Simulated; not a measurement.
Geometry relaxation of Li15H17 (charge +1) (part 2 of 2)

The same run, continued: Li15H17 (defect cell, 32 atoms in the cell, total charge +1); DFT PBE, scalar-relativistic, plane waves, PAW, spin-polarised; cutoff 420 eV, 2×2×2 k-mesh, Gaussian smearing of 0.01 eV, collinear spins. The structure derives from a Materials Project entry. It belongs to a series of runs on one base structure; here: H on a Li site (a), charge +1, atoms relaxed at the host's cell.

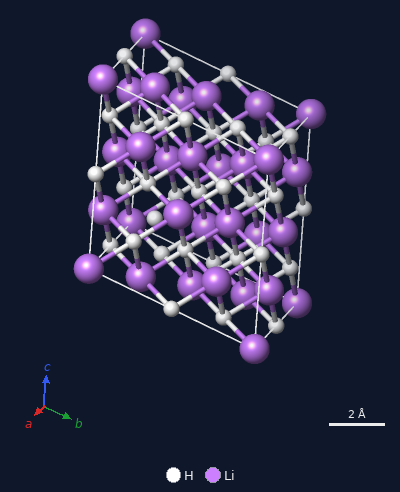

Figure 1. The geometry at step 1 of the log (ball-and-stick view of the cell of the calculation, seen slightly off an axis).

### What the program printed, continued
```
relax step   2: F+E_penalty+E_count = -3349.53387238 eV  Δ(F+E_penalty+E_count) = -4.061e-3 eV  max|allowed force component| = 1.866e-3 eV/Å  Δτ_max = 0.0291 Å  (7 SCF iters, accepted)
SCF converged after 7 iterations
Magnetization: 1.0000 μB (31.0000 up, 30.0000 down)
Absolute magnetization: 1.0634 μB (∫|ρ↑−ρ↓|, with the PAW one-centre terms)
Spin contamination: 0.0028 ħ² per cell (⟨S²⟩ above its minimum at these occupations)
Per-site moments (μB) at R_I (Å): [(-0.011584000941697727, 0.8019219514825707), (0.0011952135922644214, 0.817595397092153), (0.0011952135922644205, 0.817595397092153), (-0.0004251583739960603, 0.8264643857456251), (0.001195213592264414, 0.817595397092153), (0.001195213592264398, 0.8175953970921529), (0.0011952135922644247, 0.8175953970921526), (-0.0004251583739960834, 0.8264643857456251), (0.0011952135922643965, 0.8175953970921528), (0.001195213592264428, 0.8175953970921526), (0.001195213592264426, 0.8175953970921528), (-0.0004251583739961201, 0.8264643857456251), (0.0011952135922644262, 0.8175953970921529), (0.0011952135922644411, 0.8175953970921529), (0.0011952135922643887, 0.8175953970921532), (0.0011952135922643902, 0.8175953970921528), (0.06053482134714978, 0.801921951482571), (0.06117892927032394, 0.8264643857456251), (0.06053482134714971, 0.8019219514825707), (0.061178929270323944, 0.8264643857456251), (0.02141852022014661, 0.8265627456977441), (0.06053482134714975, 0.8019219514825708), (0.0605348213471498, 0.8019219514825707), (0.06117892927032394, 0.8264643857456251), (0.06117892927032387, 0.8264643857456251), (0.02141852022014661, 0.826562745697744), (0.06117892927032404, 0.8264643857456251), (0.0605348213471498, 0.8019219514825707), (0.060534821347149825, 0.8019219514825707), (0.021418520220146613, 0.8265627456977441), (0.061178929270323965, 0.8264643857456251), (0.02141852022014662, 0.8265627456977441)]
Free energy (F): -3349.533872 eV
Harris-Foulkes:  -3349.533872 eV  (|F-HF|=2.65e-10)
Internal energy: -3349.531944 eV  (E = F + TS)
E sigma→0 (E₀):  -3349.532908 eV
Entropy (-TS):   -0.001928 eV (-0.060 meV/atom)
Fermi energy:    0.441228 eV
--- Per-component energies (eV) ---
  E_band       = -1366.441756
  E_kinetic    = 547.555309
  E_local      = -1907.955509  (includes V_loc(G=0)·N_el)
  E_nonlocal   = -474.826792
  E_hartree    = 533.763919
  E_xc         = -308.151348
  E_vxc        = -397.732715  (∫ρ·V_xc dr)
  E_paw        = -323.493732  (= ΣΔE_a)
  E_vpaw       = -200.991143  (= ΣTr[D̂ρ^β])
  E_aug_tail   = -0.018763  (compensation charges beyond the density's cutoff)
  E_ewald      = -1416.405028
  E_smearing   = -0.001928  (= −TS)
  E_closure    = 0.000000  (closes the sum)
  E_deformation_potential = 11.597717  (in the stress; not in F)
  Σ components = -3349.533872   (vs F -3349.533872, Δ=0.00e0)
--- Forces (eV/Å), atoms counted from 1 ---
  atom   1  H      0.00000000    -0.00000000     0.00000000
  atom   2  Li     0.00186629    -0.00000000     0.00186629
  atom   3  Li    -0.00186629     0.00186629     0.00000000
  atom   4  Li    -0.00000000    -0.00000000    -0.00000000
  atom   5  Li     0.00000000     0.00186629     0.00186629
  atom   6  Li    -0.00186629     0.00000000    -0.00186629
  atom   7  Li    -0.00186629    -0.00186629    -0.00000000
  atom   8  Li     0.00000000    -0.00000000    -0.00000000
  atom   9  Li     0.00186629    -0.00000000    -0.00186629
  atom  10  Li    -0.00000000    -0.00186629     0.00186629
  atom  11  Li     0.00186629    -0.00186629    -0.00000000
  atom  12  Li    -0.00000000    -0.00000000     0.00000000
  atom  13  Li    -0.00186629     0.00000000     0.00186629
  atom  14  Li     0.00000000     0.00186629    -0.00186629
  atom  15  Li     0.00186629     0.00186629     0.00000000
  atom  16  Li    -0.00000000    -0.00186629    -0.00186629
  atom  17  H      0.00007721     0.00000000    -0.00000000
  atom  18  H     -0.00000000    -0.00000000     0.00000000
  atom  19  H     -0.00000000     0.00007721    -0.00000000
  atom  20  H     -0.00000000     0.00000000    -0.00000000
  atom  21  H     -0.00000000    -0.00000000    -0.00000000
  atom  22  H     -0.00000000    -0.00000000    -0.00007721
  atom  23  H      0.00000000    -0.00007721    -0.00000000
  atom  24  H      0.00000000    -0.00000000    -0.00000000
  atom  25  H      0.00000000     0.00000000    -0.00000000
  atom  26  H     -0.00000000    -0.00000000    -0.00000000
  atom  27  H      0.00000000     0.00000000    -0.00000000
  atom  28  H     -0.00007721    -0.00000000    -0.00000000
  atom  29  H      0.00000000    -0.00000000     0.00007721
  atom  30  H     -0.00000000     0.00000000    -0.00000000
  atom  31  H     -0.00000000    -0.00000000    -0.00000000
  atom  32  H     -0.00000000    -0.00000000    -0.00000000
  max |Σ_I F_I| component: 8.54e-19 eV/Å
--- Charged-cell corrections in eV (Makov–Payne, q = +1.000 e, ε = 14.936) ---
  F (periodic)     = -3349.533872  (uncorrected; the corrections below are reported, never added to it)
  E_corr1          = +0.218893  (monopole, q²α_M/2εL)
  F Makov-Payne    = -3349.314980  (F + E_corr1; no measured alignment; for a localised charge, not one spread in a band: unchecked)
  no potential alignment in this run, which stands beside a crystal: run the host's input off dft write-host-input, and read the two finished runs by dft place-levels (neither reads a slab, a wire or a sheet, whose cell leaves a vacuum)
--- Band table (eV) ---
  k-point 0 ↑: bands = ["-43.6232", "-43.6232", "-43.6232", "-43.6091", "-43.5971", "-43.5971", "-43.5971", "-43.5859", "-43.5859", "-43.5859", "-43.5838", "-43.5838", "-43.5837", "-43.5837", "-43.5837", "-4.8031", "-3.8069", "-3.8069", "-3.8069", "-1.7314", "-1.2418", "-1.2418", "-1.2418", "-1.1925", "-1.1925", "-1.1673", "-1.1673", "-1.1673", "-1.1379", "-1.1379", "-1.1379", "1.9699", "6.0077", "6.0077", "6.0869", "6.0869", "6.0869", "6.1844", "6.1844", "6.1844", "6.3109", "6.3109", "6.3109", "7.4915", "9.4644", "9.4644", "9.5643", "9.5643", "9.5643", "9.5977", "9.5977", "9.5977", "9.8685", "9.9444", "9.9444", "9.9444", "10.3871", "10.3871", "10.3871", "12.0475", "13.1421", "13.1421", "13.1421", "13.1581"]
  k-point 1 ↑: bands = ["-43.6331", "-43.6174", "-43.6154", "-43.6029", "-43.6029", "-43.5997", "-43.5918", "-43.5918", "-43.5918", "-43.5910", "-43.5867", "-43.5819", "-43.5813", "-43.5813", "-43.5773", "-4.9935", "-3.7409", "-3.0694", "-3.0129", "-3.0129", "-2.2331", "-2.0794", "-2.0794", "-2.0698", "-1.4656", "-0.7555", "-0.7456", "-0.6827", "-0.6827", "0.2624", "0.3098", "2.0975", "4.3405", "4.3405", "6.3370", "6.3585", "6.3585", "6.4825", "6.5370", "6.5928", "6.7080", "6.7080", "7.1418", "7.1877", "7.2365", "7.2365", "8.2577", "8.8395", "8.8395", "10.0320", "10.2038", "10.2038", "10.8349", "11.0214", "11.0467", "11.1811", "11.1811", "11.9184", "11.9184", "11.9554", "12.0049", "12.2376", "12.2376", "12.2748"]
  k-point 0 ↓: bands = ["-43.6262", "-43.6262", "-43.6262", "-43.6089", "-43.5985", "-43.5985", "-43.5985", "-43.5857", "-43.5857", "-43.5857", "-43.5836", "-43.5836", "-43.5836", "-43.5836", "-43.5836", "-4.7085", "-3.6740", "-3.6740", "-3.6740", "-1.6845", "-1.0648", "-1.0648", "-1.0648", "-1.0401", "-1.0401", "-1.0401", "-0.9810", "-0.9810", "-0.9212", "-0.9212", "-0.9212", "2.0040", "6.0545", "6.0545", "6.1314", "6.1314", "6.1314", "6.2330", "6.2330", "6.2330", "6.3490", "6.3490", "6.3490", "7.5174", "9.5308", "9.5308", "9.6267", "9.6267", "9.6267", "9.6282", "9.6282", "9.6282", "9.9208", "10.0078", "10.0078", "10.0078", "10.4551", "10.4551", "10.4551", "12.0611", "13.1742", "13.1742", "13.1742", "13.2245"]
  k-point 1 ↓: bands = ["-43.6352", "-43.6213", "-43.6195", "-43.6028", "-43.6028", "-43.6016", "-43.5916", "-43.5916", "-43.5916", "-43.5914", "-43.5870", "-43.5820", "-43.5812", "-43.5812", "-43.5772", "-4.8910", "-3.6179", "-2.9033", "-2.9009", "-2.9009", "-2.0528", "-2.0099", "-1.8853", "-1.8853", "-1.3131", "-0.5321", "-0.5321", "-0.5300", "-0.5235", "0.4382", "0.5837", "2.1439", "4.3557", "4.3557", "6.3588", "6.3951", "6.3951", "6.5471", "6.5669", "6.6159", "6.7279", "6.7279", "7.1902", "7.2519", "7.2870", "7.2870", "8.3172", "8.8626", "8.8626", "10.1497", "10.3035", "10.3035", "10.9186", "11.0356", "11.0715", "11.2083", "11.2083", "12.0067", "12.0067", "12.0229", "12.0451", "12.2861", "12.2861", "12.3069"]
--- Relaxed structure (2 steps of the walk, 2 accepted, 0 SCFs on fresh bases) ---
  F+E_penalty+E_count = -3349.53387238 eV   max|allowed force component| = 1.866e-3 eV/Å
  atoms:
    - { symbol: H, position: [0.5, 0.25, 0.25] }
    - { symbol: Li, position: [0.5000000000000001, 0.0027274073874815246, 0.49727259261251855] }
    - { symbol: Li, position: [0.2527274073874815, 0.49727259261251855, 0.25] }
    - { symbol: Li, position: [0.5, 0.75, 0.75] }
    - { symbol: Li, position: [0.2527274073874815, 0.25000000000000006, 0.49727259261251855] }
    - { symbol: Li, position: [0.5, 0.4972725926125185, 0.002727407387481507] }
    - { symbol: Li, position: [0.2527274073874817, 0.0027274073874815064, 0.7554548147749631] }
    - { symbol: Li, position: [0.0, 0.75, 0.25] }
    - { symbol: Li, position: [-0.005454814774963021, 0.4972725926125185, 0.4972725926125185] }
    - { symbol: Li, position: [0.25272740738748156, 0.7554548147749631, 0.002727407387481562] }
    - { symbol: Li, position: [0.7472725926125185, 1.0027274073874815, 0.25] }
    - { symbol: Li, position: [0.0, 0.25, 0.75] }
    - { symbol: Li, position: [0.005454814774963013, 0.0027274073874815064, 0.002727407387481507] }
    - { symbol: Li, position: [0.7472725926125185, 0.7445451852250371, 0.4972725926125185] }
    - { symbol: Li, position: [0.7472725926125187, 0.49727259261251855, 0.7445451852250371] }
    - { symbol: Li, position: [0.7472725926125185, 0.25, 0.0027274073874815064] }
    - { symbol: H, position: [0.7425760762694837, 0.25, 0.4925760762694837] }
    - { symbol: H, position: [0.75, 2.7057027735489283e-20, 0.75] }
    - { symbol: H, position: [0.5, 0.49257607626948363, 0.49257607626948363] }
    - { symbol: H, position: [0.75, 0.75, 5.522856934875616e-35] }
    - { symbol: H, position: [0.5, 0.25, 0.75] }
    - { symbol: H, position: [0.7425760762694837, 0.4925760762694837, 0.25] }
    - { symbol: H, position: [0.5, 0.0074239237305163686, 0.0074239237305163686] }
    - { symbol: H, position: [0.25, 0.75, 0.5] }
    - { symbol: H, position: [0.25, 0.5, 0.75] }
    - { symbol: H, position: [0.5, 0.75, 0.25] }
    - { symbol: H, position: [0.0, 0.0, 0.5] }
    - { symbol: H, position: [0.25742392373051637, 0.25, 0.007423923730516374] }
    - { symbol: H, position: [0.25742392373051637, 0.007423923730516362, 0.25] }
    - { symbol: H, position: [2.705702773548939e-20, 0.75, 0.75] }
    - { symbol: H, position: [0.0, 0.5, 0.0] }
    - { symbol: H, position: [2.70570277354894e-20, 0.25, 0.25] }
--- Löwdin populations: 32 sites ---
  site symbol       q [e]    m [muB]
     0      H      0.8113    -0.0183
     1     Li      2.3690    -0.0028
     2     Li      2.3690    -0.0028
     3     Li      2.3805    -0.0060
     4     Li      2.3690    -0.0028
     5     Li      2.3690    -0.0028
     6     Li      2.3690    -0.0028
     7     Li      2.3805    -0.0060
     8     Li      2.3690    -0.0028
     9     Li      2.3690    -0.0028
    10     Li      2.3690    -0.0028
    11     Li      2.3805    -0.0060
    12     Li      2.3690    -0.0028
    13     Li      2.3690    -0.0028
    14     Li      2.3690    -0.0028
    15     Li      2.3690    -0.0028
    16      H      1.4590     0.0813
    17      H      1.5115     0.0808
    18      H      1.4590     0.0813
    19      H      1.5115     0.0808
    20      H      1.5286     0.0277
    21      H      1.4590     0.0813
    22      H      1.4590     0.0813
    23      H      1.5115     0.0808
    24      H      1.5115     0.0808
    25      H      1.5286     0.0277
    26      H      1.5115     0.0808
    27      H      1.4590     0.0813
    28      H      1.4590     0.0813
    29      H      1.5286     0.0277
    30      H      1.5115     0.0808
    31      H      1.5286     0.0277
  spilling = 0.011166 (of n_electrons = 61.000000)
```

### Trajectory as extended XYZ (Å, eV, eV/Å), 2 frames, from step=1 to step=2
```
32
Lattice="4.0071 -4.0071 -4.0071 -4.0071 4.0071 -4.0071 4.0071 4.0071 4.0071" Properties=species:S:1:pos:R:3:forces:R:3 step=1 energy=-3349.52981
H     2.0036    0.0000   -2.0036    0.0000   0.0000   0.0000
Li    3.9878    0.0000   -0.0193   -0.0048   0.0000  -0.0048
Li    0.0193    1.9843   -2.0036    0.0048  -0.0048   0.0000
Li    2.0036    4.0071   -2.0036    0.0000   0.0000   0.0000
Li    2.0036    1.9843   -0.0193    0.0000  -0.0048  -0.0048
Li    0.0193    0.0000   -3.9878    0.0048   0.0000   0.0048
Li    4.0264    2.0228    2.0036    0.0048   0.0048   0.0000
Li   -2.0036    4.0071   -2.0036    0.0000   0.0000   0.0000
Li   -0.0193    4.0071    0.0193   -0.0048   0.0000   0.0048
Li   -2.0036    2.0228   -4.0264    0.0000   0.0048  -0.0048
Li   -0.0193    2.0228   -6.0107   -0.0048   0.0048   0.0000
Li    2.0036    4.0071    2.0036    0.0000   0.0000   0.0000
Li    0.0193    0.0000   -0.0193    0.0048   0.0000  -0.0048
Li    2.0036    1.9843   -3.9878    0.0000  -0.0048   0.0048
Li    3.9878    1.9843   -2.0036   -0.0048  -0.0048   0.0000
Li    2.0036   -1.9843   -3.9878    0.0000   0.0048   0.0048
H     3.9767    0.0000   -2.0036   -0.0459   0.0000   0.0000
H     6.0107    0.0000    0.0000    0.0000   0.0000   0.0000
H     2.0036    1.9731   -2.0036    0.0000  -0.0459   0.0000
H     0.0000    0.0000   -6.0107    0.0000   0.0000   0.0000
H     4.0071    2.0036    0.0000    0.0000   0.0000   0.0000
H     2.0036    0.0000   -3.9767    0.0000   0.0000   0.0459
H     2.0036   -1.9731   -2.0036    0.0000   0.0459   0.0000
H     0.0000    4.0071   -2.0036    0.0000   0.0000   0.0000
H     2.0036    4.0071    0.0000    0.0000   0.0000   0.0000
H     0.0000    2.0036   -4.0071    0.0000   0.0000   0.0000
H     2.0036    2.0036    2.0036    0.0000   0.0000   0.0000
H     0.0304    0.0000   -2.0036    0.0459   0.0000   0.0000
H     2.0036    0.0000   -0.0304    0.0000   0.0000  -0.0459
H     0.0000    6.0107    0.0000    0.0000   0.0000   0.0000
H    -2.0036    2.0036   -2.0036    0.0000   0.0000   0.0000
H     0.0000    2.0036    0.0000    0.0000   0.0000   0.0000
32
Lattice="4.0071 -4.0071 -4.0071 -4.0071 4.0071 -4.0071 4.0071 4.0071 4.0071" Properties=species:S:1:pos:R:3:forces:R:3 step=2 energy=-3349.53387
H     2.0036    0.0000   -2.0036    0.0000   0.0000   0.0000
Li    3.9852    0.0000   -0.0219    0.0019   0.0000   0.0019
Li    0.0219    1.9817   -2.0036   -0.0019   0.0019   0.0000
Li    2.0036    4.0071   -2.0036    0.0000   0.0000   0.0000
Li    2.0036    1.9817   -0.0219    0.0000   0.0019   0.0019
Li    0.0219    0.0000   -3.9852   -0.0019   0.0000  -0.0019
Li    4.0290    2.0254    2.0036   -0.0019  -0.0019   0.0000
Li   -2.0036    4.0071   -2.0036    0.0000   0.0000   0.0000
Li   -0.0219    4.0071    0.0219    0.0019   0.0000  -0.0019
Li   -2.0036    2.0254   -4.0290    0.0000  -0.0019   0.0019
Li   -0.0219    2.0254   -6.0107    0.0019  -0.0019   0.0000
Li    2.0036    4.0071    2.0036    0.0000   0.0000   0.0000
Li    0.0219    0.0000   -0.0219   -0.0019   0.0000   0.0019
Li    2.0036    1.9817   -3.9852    0.0000   0.0019  -0.0019
Li    3.9852    1.9817   -2.0036    0.0019   0.0019   0.0000
Li    2.0036   -1.9817   -3.9852    0.0000  -0.0019  -0.0019
H     3.9476    0.0000   -2.0036    0.0001   0.0000   0.0000
H     6.0107    0.0000    0.0000    0.0000   0.0000   0.0000
H     2.0036    1.9441   -2.0036    0.0000   0.0001   0.0000
H     0.0000    0.0000   -6.0107    0.0000   0.0000   0.0000
H     4.0071    2.0036    0.0000    0.0000   0.0000   0.0000
H     2.0036    0.0000   -3.9476    0.0000   0.0000  -0.0001
H     2.0036   -1.9441   -2.0036    0.0000  -0.0001   0.0000
H     0.0000    4.0071   -2.0036    0.0000   0.0000   0.0000
H     2.0036    4.0071    0.0000    0.0000   0.0000   0.0000
H     0.0000    2.0036   -4.0071    0.0000   0.0000   0.0000
H     2.0036    2.0036    2.0036    0.0000   0.0000   0.0000
H     0.0595    0.0000   -2.0036   -0.0001   0.0000   0.0000
H     2.0036    0.0000   -0.0595    0.0000   0.0000   0.0001
H     0.0000    6.0107    0.0000    0.0000   0.0000   0.0000
H    -2.0036    2.0036   -2.0036    0.0000   0.0000   0.0000
H     0.0000    2.0036    0.0000    0.0000   0.0000   0.0000
```

### Key numbers

```json
{"quantity": "outcome", "value": "converged"}
{"quantity": "electrons treated", "value": "61"}
{"quantity": "free energy", "value": "−3349.5339 eV"}
{"quantity": "Fermi energy", "value": "0.441 eV"}
{"quantity": "gap on the k-point mesh", "value": "none (metallic)"}
{"quantity": "net moment of the cell", "value": "1.00 μB"}
{"quantity": "integrated absolute moment", "value": "1.06 μB"}
{"quantity": "final volume", "value": "257.37 Å³"}
{"quantity": "largest force (length of the vector) at the end", "value": "0.003 eV/Å"}
{"quantity": "hardware", "value": "4 threads of Intel Xeon (Sapphire Rapids), 128 GiB of memory available, shared host"}
{"quantity": "wall time", "value": "5.8 s (CPU time 19 s)"}
{"quantity": "peak memory", "value": "0.65 GiB"}
```

Warnings of the run: starting moments were lost or changed. The k-point mesh may be coarse for a cell of this size, so the results may not be converged.
